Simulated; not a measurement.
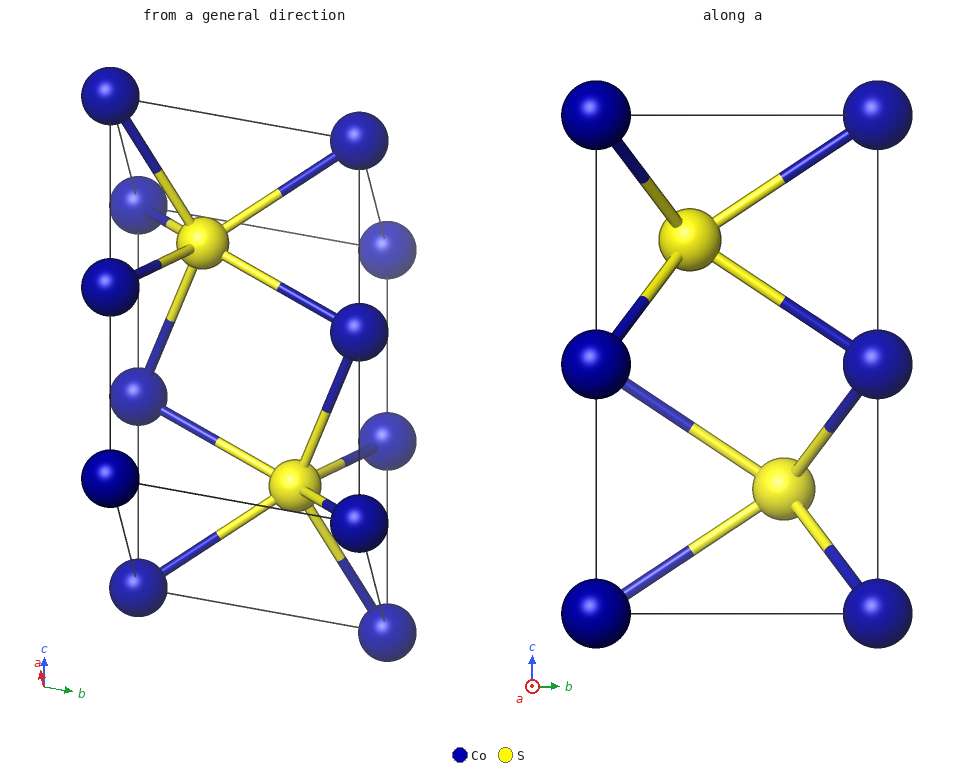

Drawn in the ball-and-stick manner and seen from a general direction and along the a axis. Lines trace the edges of the conventional unit cell.

Work out the formula from the picture.

CoS. The cell holds 2 Co, 2 S, counting shared atoms by their share.

Which of the 230 space groups is it?

P6_3/mmc (No. 194), with Co on 2a and S on 2c.

What surrounds each S atom?

Each S has six Co in a distorted trigonal prismatic arrangement.

How do the bonded atoms link up through the crystal?

The bonds build a three-dimensional framework.

Origin of the cell: a structure as deposited in the Crystallography Open Database. A calculation with the program used it as input.

Timing: the run behind this (4 atoms in its input) took 12 s of wall time on 2 threads (processor not recorded). The program was a development build.
